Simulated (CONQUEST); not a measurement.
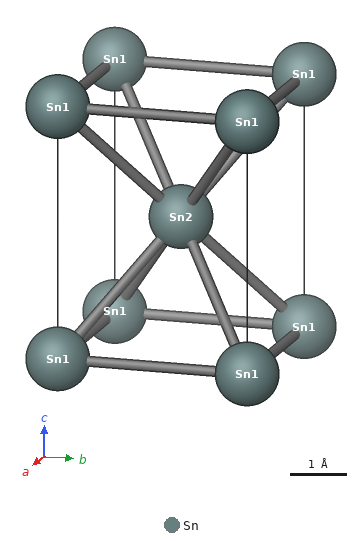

The structure (ball-and-stick view of the cell of the calculation, seen slightly off an axis; atoms are numbered from 1 in the order of the input). Near neighbours in the crystal (not all of them lie inside the picture): Sn has 12 Sn at 3.41 to 3.55 Å.

## Sn: single-point calculation

System: Sn (Immm, 2 atoms in the cell).
Method: Kohn-Sham DFT of a periodic cell, PBE, PseudoDojo NC PBE, no spin polarisation (CONQUEST 1.3).

The structure derives from a Materials Project entry.

## What the program printed
```
Simulation cell dimensions:     6.5254 a0 x     6.7106 a0 x     8.8377 a0

      Atomic coordinates (a0)
         Atom         X         Y         Z  Species
            1    0.0000    0.0000    0.0000        1
            2    3.2627    3.3553    4.4188        1

         Monkhorst-Pack mesh:   8 x   8 x   6 gamma-centred
        This calculation includes non-local pseudopotentials,
         with a maximum core radius of      7.58370955

    Job title: Sn
    Job to be run: static calculation

    Ground state search:
      Support functions represented with PAO basis
      1:1 PAO to SF mapping
      Non-spin-polarised electrons
      Solving for the K matrix using diagonalisation
      Using Fermi-Dirac smearing

    Integration grid size:     36 x   36 x   48

    Integration grid spacing:  0.181 a0 x 0.186 a0 x 0.184 a0

    Number of species:  1
    --------------------------------------------------------
    |   #  mass (au)  Charge (e)  SF Rad (a0)  NSF  Label  |
    --------------------------------------------------------
    |   1    118.710      14.000        7.829   18  Sn     |
    --------------------------------------------------------
          SCF tolerance:                 0.00000100
          SCF iterations:               100

    The functional used will be GGA PBE96

           radial cut-off to be used is taken to be max PAO cut-off radius for this species:    7.583710

           greatest ang. mom. for making density from PAOs:  2
    Minimum blocs/proc is      972. Maximum blocs/proc is      972
    set_atom_dens: In set_atomic_density, electrons :      28.000000000000
 matrix_size & matrix_size_padH =           36          36

    Screened ion int: energy:    -118.026773146975 Ha

    new_SC_potl: Starting.  Tolerance:  0.10000E-05

    PulayMixSC: Starting Pulay mixing, A_up =  0.500 A_dn =  0.500
    PulayMixSC: Spin non-polarised calculation.
          Harris-Foulkes Energy            :      -157.589830127918560 Ha
          GroundState Energy (E-(1/2)TS)   :      -157.590042609770705 Ha
          Free Energy (E-TS)               :      -157.590255091622822 Ha
          DFT Total Energy                 :      -157.582556332847332 Ha
          Total number of electrons        :        27.999999999999336
    PulayMixSC: Pulay iteration     1 residual:              0.13724E-02
          Harris-Foulkes Energy            :      -157.585274019042913 Ha
          GroundState Energy (E-(1/2)TS)   :      -157.585484418882601 Ha
          Free Energy (E-TS)               :      -157.585694818722288 Ha
          DFT Total Energy                 :      -157.584783926297774 Ha
          Total number of electrons        :        28.000026579333035
    PulayMixSC: Pulay iteration     2 residual:              0.35004E-03
          Harris-Foulkes Energy            :      -157.584945749916926 Ha
          GroundState Energy (E-(1/2)TS)   :      -157.585154307356476 Ha
          Free Energy (E-TS)               :      -157.585362864796025 Ha
          DFT Total Energy                 :      -157.584944275341940 Ha
          Total number of electrons        :        28.000042464407656
    PulayMixSC: Pulay iteration     3 residual:              0.78459E-04
          Harris-Foulkes Energy            :      -157.584945089119543 Ha
          GroundState Energy (E-(1/2)TS)   :      -157.585153342252596 Ha
          Free Energy (E-TS)               :      -157.585361595385621 Ha
          DFT Total Energy                 :      -157.584945062046955 Ha
          Total number of electrons        :        28.000054275268745
    PulayMixSC: Pulay iteration     4 residual:              0.33673E-05
          Harris-Foulkes Energy            :      -157.584944956599401 Ha
          GroundState Energy (E-(1/2)TS)   :      -157.585153229424492 Ha
          Free Energy (E-TS)               :      -157.585361502249583 Ha
          DFT Total Energy                 :      -157.584944953607675 Ha
          Total number of electrons        :        28.000053691249200
    PulayMixSC: Pulay iteration     5 residual:              0.11947E-05
          Harris-Foulkes Energy            :      -157.584945175630708 Ha
          GroundState Energy (E-(1/2)TS)   :      -157.585153445336175 Ha
          Free Energy (E-TS)               :      -157.585361715041671 Ha
          DFT Total Energy                 :      -157.584945175635312 Ha
          Total number of electrons        :        28.000052961628246
    PulayMixSC: Pulay iteration     6 residual:              0.58350E-07
    PulayMixSC: Reached SCF tolerance of  0.58350E-07 after      6 iterations
      | Number of electrons      =        28.000053
      |* band energy as 2Tr[K.H] =       -21.369550703912999 Ha
      |  screened ion-ion energy =      -118.026773146975245 Ha
      |  Ha correction           =         0.760112975691725 Ha
      |  XC correction           =       -18.948734592372695 Ha
      | GS Energy as E-(1/2)TS   =      -157.585153445336175 Ha
      | Free Energy as E-TS      =      -157.585361715041671 Ha
      |* Harris-Foulkes energy   =      -157.584945175630708 Ha
      |* DFT total energy        =      -157.584945175635312 Ha
      |  estimated accuracy      =         0.000000000004604 Ha

    force: Forces on atoms (Ha/a0)
    force:  Atom   X              Y              Z
    force:     1   0.0000000000  -0.0000000000  -0.0000000000
    force:     2  -0.0000000000   0.0000000000   0.0000000000

    force: Maximum force :        0.00000000(Ha/a0) on atom         1 in z direction
    force: Force Residual:        0.00000000 Ha/a0
    force: Total stress:          0.31416835     0.00000000     0.00000000 GPa
                             0.00000000    -0.22738013     0.00000000
                             0.00000000     0.00000000    -0.60495440
    force: Average pressure:      0.17272206 GPa

    force: Finished force
    get_E_and_F: Change in energy during last step of electronic optimisation: -0.21903E-06

    BIBLIOGRAPHY: Please consider citing the following references in the conquest.bib file

    CONQUEST:         Bowler2002pt, Miyazaki2004, Nakata2020
    Basis:            Bowler2019
    DM:               Bowler:2006xr
    Pseudopotentials: Hamann2013, Bowler2019
    XC functional:    Perdew1996
```

## File coords.dat
```
    6.5253717070     0.0000000000     0.0000000000
    0.0000000000     6.7105951028     0.0000000000
    0.0000000000     0.0000000000     8.8376519314
2
  0.0000000000   0.0000000000   0.0000000000 1 T T T
  0.5000000000   0.5000000000   0.5000000000 1 T T T
```

This output came from the following input.

## Input file
```
IO.Title Sn
IO.Coordinates coords.dat
IO.FractionalAtomicCoords T
IO.Iprint 2
IO.Iprint_init 1
General.NumberOfSpecies 1
General.PseudopotentialType hamann
AtomMove.TypeOfRun static
AtomMove.FullStress T
Grid.GridCutoff 120
DM.SolutionMethod diagon
Diag.MPMesh T
Diag.GammaCentred T
Diag.MPMeshX 8
Diag.MPMeshY 8
Diag.MPMeshZ 6
Diag.kT 0.00183747
minE.SCTolerance 1e-6
SC.MaxIters 100
IO.AtomChargeOutput T
IO.DumpChargeDensity T
IO.DumpTotPot T
%block ChemicalSpeciesLabel
1 118.710 Sn
%endblock
```

Run as:
```bash
Conquest
```

## Summary

```csv
quantity,value
outcome,converged
space group (tolerance 0.01 Å),Immm (71)
electrons treated,28
free energy,−4288.1161 eV
Fermi energy,−3.968 eV
gap on the k-point mesh,none (metallic)
pressure,0.17 GPa
largest force (length of the vector),under 0.001 eV/Å
hardware,"1 thread of Intel Xeon (Granite Rapids), 64 GiB of memory available, shared host"
wall time,28 s
peak memory,0.46 GiB
```
